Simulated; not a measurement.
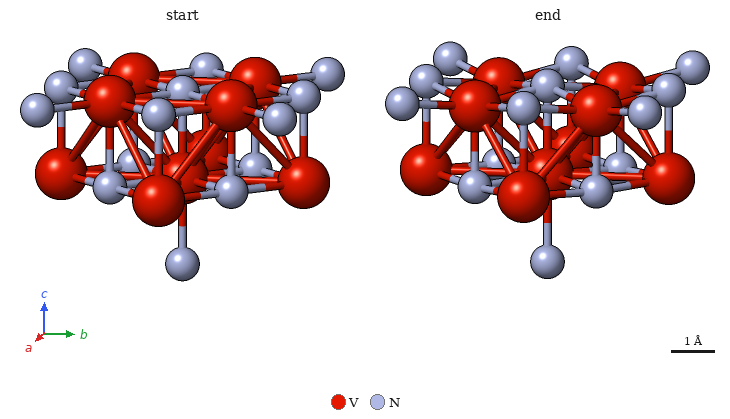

The structure of a slab of composition VN (cut from the Fm-3m phase) before (left) and after (right) a relaxation, at one scale.

A ball-and-stick model of the atoms within 4.2 Å of the atom that moves most (axes of the 3 × 3 repeat of the cell, outlined in the plane, without the vacuum), seen slightly off an axis.

Case: (1 0 0) slab, atoms relaxed. The slab is the (1 0 0) face of VN.

All numbers below come from DFT PBEsol, scalar-relativistic, plane waves, PAW.

The input:
```yaml
crystal:
  lattice:
    - [2.8799338846, 0.0, 0.0]
    - [0.0, 2.8799338846, 0.0]
    - [0.0, 0.0, 25.182103896]
  atoms:
    - { symbol: V, position: [0.5, 0.5, 0.2978305558] }
    - { symbol: "N", position: [0.0, 0.0, 0.2978305558] }
    - { symbol: V, position: [0.0, 0.0, 0.3786983335] }
    - { symbol: "N", position: [0.5, 0.5, 0.3786983335] }
    - { symbol: V, position: [0.5, 0.5, 0.4595661112] }
    - { symbol: "N", position: [0.0, 0.0, 0.4595661112] }
    - { symbol: V, position: [0.0, 0.0, 0.5404338888] }
    - { symbol: "N", position: [0.5, 0.5, 0.5404338888] }
    - { symbol: V, position: [0.5, 0.5, 0.6213016665] }
    - { symbol: "N", position: [0.0, 0.0, 0.6213016665] }
    - { symbol: V, position: [0.0, 0.0, 0.7021694442] }
    - { symbol: "N", position: [0.5, 0.5, 0.7021694442] }
basis:
  ecutwfc: 420
kpoints:
  mp_grid: { grid: [12, 12, 1] }
hamiltonian:
  xc: pbesol
scf:
  occupations: { method: gaussian, width: 0.1 }
output:
  forces: true
  eigenvalues: true
  write_density: true
  write_potential: true
  elf: true
  volumetric_format: npy
relax:
  adjacent_minimum: "off"
  f_tol: 0.02
  max_steps: 60
efield:
  axis: 3
  dipole_correction: true
  ramp_width: 0.04
```

Command:
```bash
dft run input.yaml --threads 1 --pin off --max-ram 2560MiB --backend cpu --events-out ev --progress --plain --runs-dir out
```

**Describe what moved and what it gained.**

The largest moves relative to the structure's centre, 0.15 Å, are those of N2 and N12. N12 goes along the normal (+c). Largest moves by element: N 0.15 Å, V 0.11 Å. The cell doesn't change. Near-neighbour distances that change, for instance: V9–V11 2.880 → 2.735 Å, N10–V11 2.036 → 1.913 Å, V9–N12 2.036 → 2.096 Å, N8–V9 2.036 → 2.079 Å. Bond angles that change, for instance: V11–N12–V11 180.0° → 164.9°, V9–N12–V11 90.0° → 82.5°. The energy falls by 0.748 eV per cell of the calculation in 5 geometry steps. The largest force component goes from 2.7 to 0.0059 eV/Å.

Run time: the PBEsol relaxation behind this (12 atoms in its input) took 9.2 min on one thread of Intel Xeon at 2.5 GHz (Skylake/Cascade Lake), with a peak memory of 0.61 GiB. The host was shared, so the time is rough. The program was a development build.
